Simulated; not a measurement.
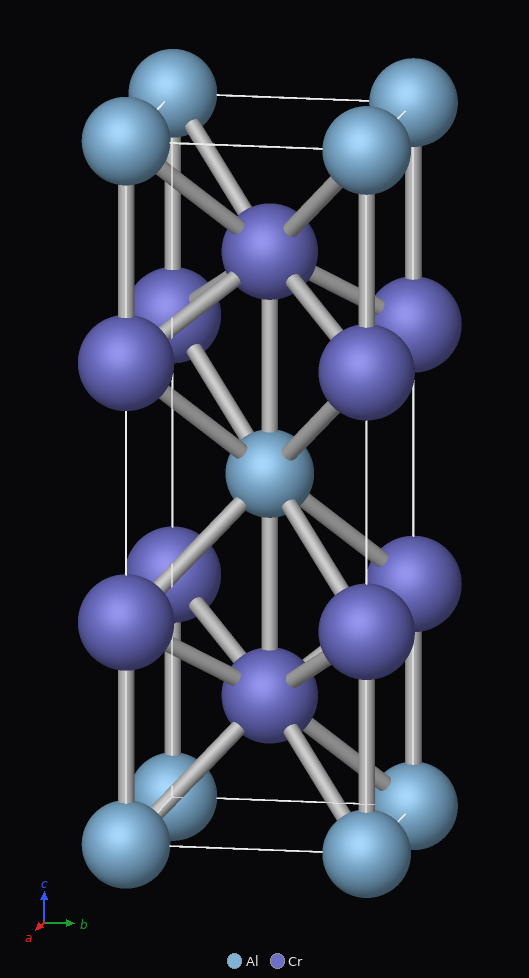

The image is a ball-and-stick drawing of a crystal, viewed slightly off an axis. Lines trace the edges of the conventional unit cell. Cell: a = 2.96 Å, b = 2.96 Å, c = 8.65 Å, α = 90.00°, β = 90.00°, γ = 90.00°.

Starting structure: a structure listed in the Materials Project. Earlier steps of the study may have refined or changed the cell and positions. A calculation with the program used it as input.

Question: Describe the arrangement of the atoms.

Answer: It has the composition AlCr$_{2}$. Space group: I4/mmm (No. 139). Lattice: body-centred tetragonal. Cell content 2 Al, 4 Cr; Z = 2. Al is surrounded by ten Cr at about 2.6 to 2.7 Å. About every Cr there are five Al and four Cr (about 2.6 to 2.7 Å to Al, 2.4 Å to Cr). Some metal-metal contacts may not be counted. The bonds build a three-dimensional framework.

Run with an electronic-structure code, DFT PBE, scalar-relativistic, plane waves, PAW and these settings: plane waves to 420 eV, k-points about 0.15 Å⁻¹ apart, Gaussian smearing of 0.1 eV, no spin polarisation (a spin-restricted run, not always the ground state).

Question: Is the electronic structure metallic or gapped?

Answer: No gap: in this calculation bands cross the Fermi level.

Question: What net charge does each kind of atom have (Bader)?

Answer: Al +0.72 e; Cr -0.36 e.

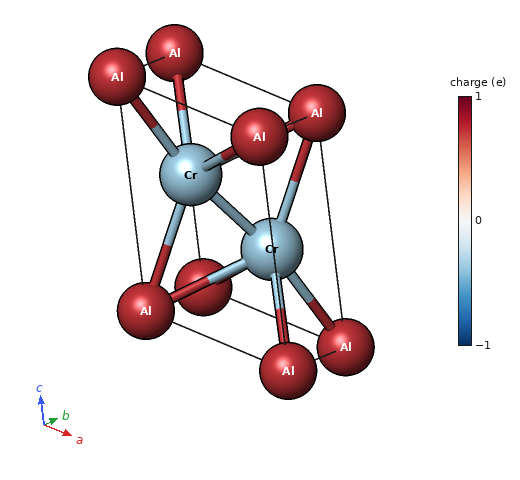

The atoms coloured by those charges. The run's cell of 3 atoms is drawn in a reduced setting, so axes and origin can differ from the first picture.

Question: Is the structure in equilibrium?

Answer: Yes. All forces vanish to within 0.01 eV/Å. The pressure is 0.0 GPa, close to zero.

Run time: a run of the PBE single point behind this (3 atoms in its input) took 1.8 min (wall time) on one thread of Arm Neoverse V2, with a peak memory of 1.2 GiB. Launch command: `dft run input.yaml --threads 1 --pin off --max-ram 2560MiB --backend cpu --events-out ev --progress --plain --runs-dir out`. The host was shared, so the time is rough. The program was a development build.
